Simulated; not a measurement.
## Run report: CrTe2, single-point calculation (part 2 of 2)

The same run, continued: CrTe2 (slab, 3 atoms in the cell); DFT PBE+D3(BJ), scalar-relativistic, plane waves, PAW, spin-polarised; cutoff 420 eV, 24×24×1 k-mesh, Gaussian smearing of 0.05 eV, collinear spins. The structure derives from a Materials Project entry. It belongs to a series of runs on one base structure; here: clean surface.

Geometry of the input (Å; fractional positions):
```
3.6289  -0.0000  0.0000
-1.8144  3.1427  0.0000
0.0000  0.0000  20.3466
Te 0.3333  0.6667  0.4175
Cr 0.0000  0.0000  0.5000
Te 0.6667  0.3333  0.5825
```

**Output, continued**
```
Free energy (F): -17339.265477 eV
Harris-Foulkes:  -17339.265477 eV  (|F-HF|=1.54e-9)
Internal energy: -17339.263203 eV  (E = F + TS)
E sigma→0 (E₀):  -17339.264340 eV
Entropy (-TS):   -0.002274 eV (-0.758 meV/atom)
Fermi energy:    0.072255 eV
Dipole field:    D = -0.000000 V/Å  (p = -0.000000 e·Å, saw-weighted, corrected)
Work function:   Φ+ = 5.0260 eV   Φ− = 5.0260 eV
Levels:          The Fermi level and band energies are counted from a zero that moves with the ramp; work functions are not
--- Per-component energies (eV) ---
  E_band       = -1194.141059
  E_kinetic    = 703.813502
  E_local      = -35616.153291  (includes V_loc(G=0)·N_el)
  E_nonlocal   = -537.470804
  E_hartree    = 17822.442705
  E_xc         = -387.249909
  E_vxc        = -385.003415  (∫ρ·V_xc dr)
  E_paw        = -10523.130350  (= ΣΔE_a)
  E_vpaw       = -1004.208973  (= ΣTr[D̂ρ^β])
  E_aug_tail   = -0.000027  (compensation charges beyond the density's cutoff)
  E_efield     = 0.000000  (sawtooth field / dipole correction)
  E_vefield    = 0.000000  (∫n·V_field dr)
  E_ewald      = 11199.632089
  E_disp       = -1.147118  (pairwise vdW)
  E_smearing   = -0.002274  (= −TS)
  E_closure    = -0.000000  (closes the sum)
  Σ components = -17339.265477   (vs F -17339.265477, Δ=0.00e0)
--- Forces (eV/Å), atoms counted from 1 ---
  atom   1  Te     0.00000000    -0.00000000     0.01872900
  atom   2  Cr     0.00000000     0.00000000    -0.00000002
  atom   3  Te    -0.00000000     0.00000000    -0.01872898
  max |Σ_I F_I| component: 5.27e-9 eV/Å
--- Band table (eV; the first three rows and the last of 122) ---
  k-point 0 ↑: bands = ["-72.2752", "-43.6486", "-43.6486", "-43.6350", "-36.3571", "-36.3571", "-36.3555", "-36.3555", "-36.2836", "-36.2836", "-36.2798", "-36.2798", "-36.2580", "-36.2562", "-12.2455", "-11.2445", "-4.4801", "-1.9454", "-1.9454", "-1.2453", "-1.0000", "-1.0000", "-0.9024", "1.8169", "1.8169", "3.3020", "3.3020", "4.2807", "4.7660", "5.4270"]
  k-point 1 ↑: bands = ["-72.2751", "-43.6489", "-43.6487", "-43.6350", "-36.3571", "-36.3569", "-36.3555", "-36.3553", "-36.2836", "-36.2836", "-36.2800", "-36.2799", "-36.2579", "-36.2560", "-12.2233", "-11.2284", "-4.4565", "-2.0170", "-1.9374", "-1.2204", "-1.0148", "-0.9809", "-0.9105", "1.6768", "1.7914", "3.1294", "3.2666", "4.3170", "4.7910", "5.4574"]
  k-point 2 ↑: bands = ["-72.2751", "-43.6496", "-43.6489", "-43.6350", "-36.3570", "-36.3562", "-36.3556", "-36.3546", "-36.2837", "-36.2836", "-36.2804", "-36.2800", "-36.2575", "-36.2557", "-12.1573", "-11.1803", "-4.3861", "-2.1871", "-1.9146", "-1.2293", "-1.0566", "-0.9537", "-0.8805", "1.3222", "1.7138", "2.7201", "3.1739", "4.4145", "4.8653", "5.5443"]
  k-point 60 ↓: bands = ["-69.5328", "-40.9761", "-40.9432", "-40.9432", "-36.3849", "-36.3841", "-36.3841", "-36.3818", "-36.3152", "-36.3119", "-36.3119", "-36.3090", "-36.2758", "-36.2758", "-10.0677", "-10.0677", "-3.9499", "-3.6286", "-3.6286", "-2.8311", "-1.5863", "-1.5863", "2.1491", "2.2156", "2.2156", "2.7495", "2.7495", "5.2828", "6.7110", "6.7110"]
--- Löwdin populations: 3 sites ---
  site symbol       q [e]    m [muB]
     0     Te     16.0817    -0.2412
     1     Cr     13.6405     2.9042
     2     Te     16.0817    -0.2412
  spilling = 0.004260 (of n_electrons = 46.000000)
--- Band densities, each state counted as filled ---
  window                                       electrons  max residual (eV)  cut levels
  e_range: [-2, -1]                  2.203125 + 2.013889             7.0e-9           0
  e_range: [-1, -0.5]                0.937500 + 0.633681             7.1e-9           0
  e_range: [-0.5, -0.25]             0.652778 + 0.125000             6.2e-9           0
  e_range: [-0.25, 0]                0.562500 + 0.104167             1.1e-8           0
  e_range: [0, 0.25]                 0.250000 + 0.072917             2.5e-6           0
  e_range: [0.25, 0.5]               0.156250 + 0.041667             2.2e-6           0
  e_range: [0.5, 1]                  0.197917 + 0.213542             2.7e-6           0
  e_range: [1, 1.5]                  0.458333 + 0.598958             3.5e-6           0
```

**File band_densities.tsv**
```
# window	n_electrons_up	n_electrons_dn	max_residual_ev	n_cut_levels
# fermi_ev = 0.072255
# range_zeros_ev = 0.072255 0.072255
# range_zeros_ev: from where a range's energies are measured, in spin up and in spin down where the run solves two channels
e_range_-2_-1	2.203125	2.013889	6.994e-9	0
e_range_-1_-0.5	0.937500	0.633681	7.067e-9	0
e_range_-0.5_-0.25	0.652778	0.125000	6.228e-9	0
e_range_-0.25_0	0.562500	0.104167	1.067e-8	0
e_range_0_0.25	0.250000	0.072917	2.514e-6	0
e_range_0.25_0.5	0.156250	0.041667	2.164e-6	0
e_range_0.5_1	0.197917	0.213542	2.741e-6	0
e_range_1_1.5	0.458333	0.598958	3.509e-6	0
```

**File populations.tsv**
```
# site	symbol	l	j	q_up	q_dn
# orbitals = lowdin
# n_electrons = 46.000000
# spilling = 0.004260
0	Te	0_5S	-	0.923845	0.921118
0	Te	1_5P	-	1.997063	2.241482
0	Te	2_4D	-	4.999353	4.998879
1	Cr	0_3S	-	0.996919	0.997233
1	Cr	0_4S	-	0.310955	0.258681
1	Cr	1_3P	-	2.998069	2.998727
1	Cr	2_3D	-	3.966448	1.113504
2	Te	0_5S	-	0.923845	0.921118
2	Te	1_5P	-	1.997063	2.241482
2	Te	2_4D	-	4.999353	4.998879
```

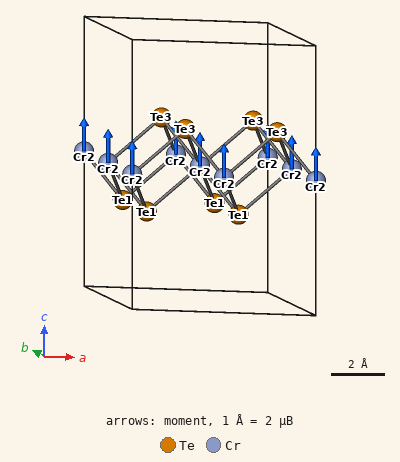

Fig. 1: Magnetic moments of the sites as blue arrows (ball-and-stick view of the 2 × 2 repeat of the cell, with the vacuum cut short, seen slightly off an axis; atoms are numbered from 1 in the order of the input); small moments hardly show. The run is collinear, so the axis drawn is arbitrary. Site moments: Cr2 (2.63 μB); Te1, Te3 (−0.13 μB). They are counted near the atoms and needn't add up to the moment of the cell.

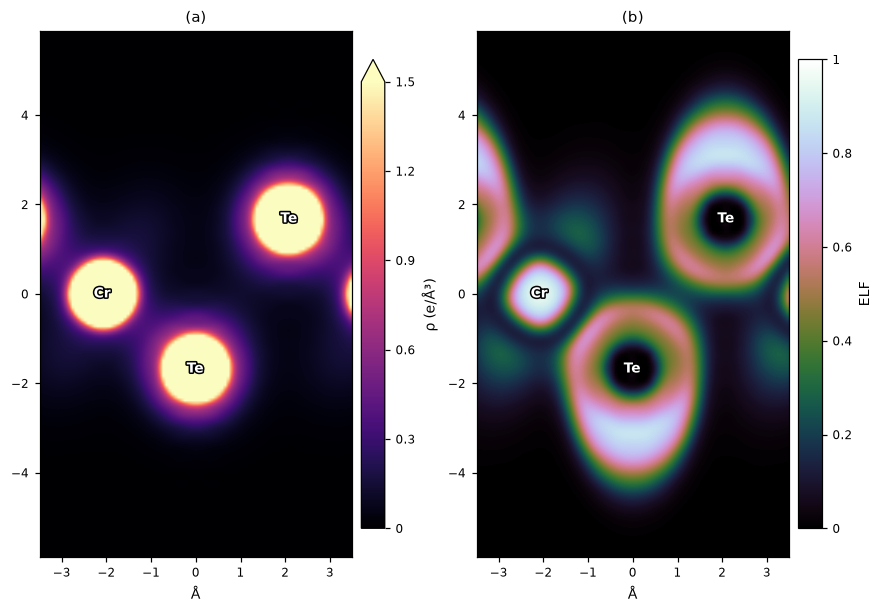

Fig. 2: (a) valence charge density (pseudo); (b) ELF on the (110) plane of the calculation cell, a cut from vacuum to vacuum. The plane passes through Te and Cr nuclei. Cr–Te (2.68 Å): ρ at the midpoint is about 0.39 e/Å³; the ELF is about 0.60 at the midpoint. The density dies away to nearly zero in the vacuum. The strong features right at Cr lie inside the PAW spheres (semicore, d or f shells) and say nothing about bonding. Core electrons are frozen (PAW), so the fields are smoothed inside the atomic spheres.

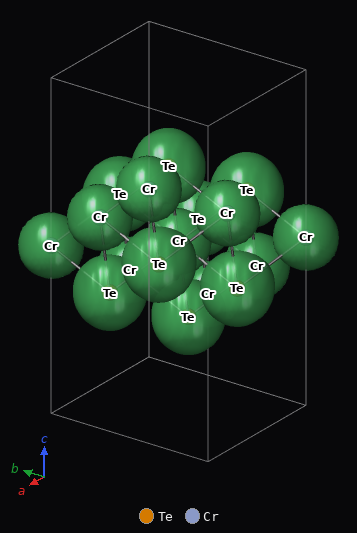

Fig. 3: Isosurface of the valence electron density at 0.5 e/Å³ (green), seen at an oblique angle. Sticks mark near contacts. At this value the density breaks into separate islands; it holds about 75 % of the electrons treated as valence (semicore included). It is pinched off along the Cr–Te (2.68 Å) contacts. On the grid the lowest density along these lines, outside the cores, is 0.36 e/Å³ (Cr–Te, 2.68 Å).

**Summary**

```json
{"quantity": "outcome", "value": "converged"}
{"quantity": "electrons treated", "value": "46"}
{"quantity": "free energy", "value": "−17339.2655 eV"}
{"quantity": "work function, top face", "value": "5.03 eV"}
{"quantity": "work function, bottom face", "value": "5.03 eV"}
{"quantity": "Fermi energy", "value": "0.072 eV"}
{"quantity": "gap on the k-point mesh", "value": "none (metallic)"}
{"quantity": "net moment of the cell", "value": "2.44 μB"}
{"quantity": "integrated absolute moment", "value": "3.30 μB"}
{"quantity": "work function (upper face)", "value": "5.03 eV"}
{"quantity": "largest force (length of the vector)", "value": "0.019 eV/Å"}
{"quantity": "wall time", "value": "4.2 min"}
{"quantity": "peak memory", "value": "0.85 GiB"}
```

**Notes**

Notes on the run: the state was not tested for a lower one; the exchange-correlation potential is rough where the density is thin.

Hardware: one thread of Arm Neoverse N1. The host was shared, and the program was a development build.
